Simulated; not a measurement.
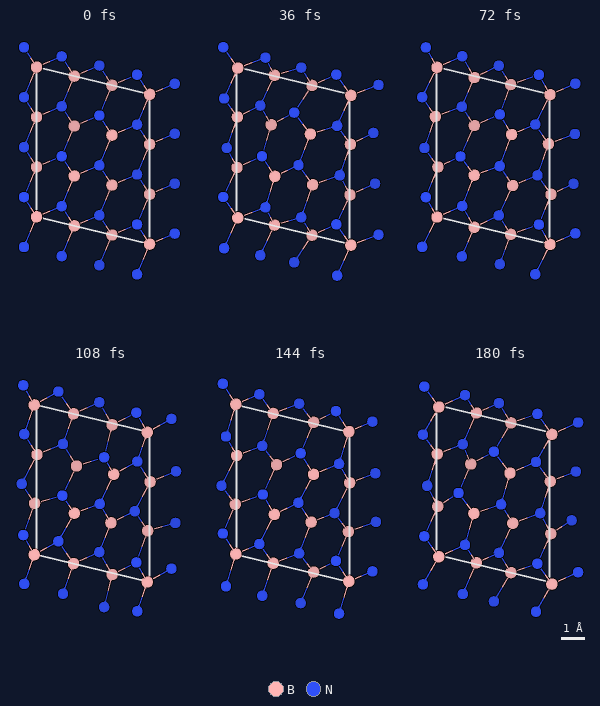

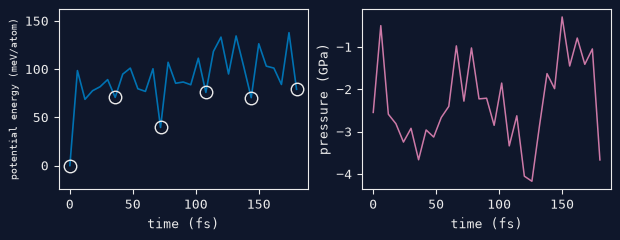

A Born-Oppenheimer molecular dynamics run of an 18-atom cell of BN (set up in R3m), 180 fs long. Frames and the history of the run. A ball-and-stick model of the simulation cell, seen along the a axis. Bonds to atoms that aren't drawn are left out.

Theory: DFT PBE+D3(BJ), scalar-relativistic, plane waves, PAW. Set-up: plane-wave cutoff 420 eV; k-point mesh 2 × 2 × 2; Fermi-Dirac smearing 0.0689 eV; volume 1.02 times that of the reference crystal; Nosé-Hoover thermostat (NVT); set temperature 800 K; time step 6 fs.

What happens in this trajectory?

Answer. Root-mean-square distances from the starting positions over the second half, with the common drift of all atoms taken out: N 0.14 Å, B 0.11 Å. That is small against the typical shortest distance between atoms in the first frame, about 1.5 Å: the atoms vibrate about their sites and the arrangement holds. Over the second half the temperature averages 575 K (spread ±142 K). The potential energy in the second half lies on average 103 meV per atom above the first frame. The mean pressure there is −2.3 GPa. The conserved quantity moves between 0 and 59 meV per atom from its start, in jumps that begin near 0 fs. That is too much for reliable dynamics. The time step of 6 fs is long for the fastest vibrations here (lightest element boron).

The run took about 4 core-minutes on a shared host.
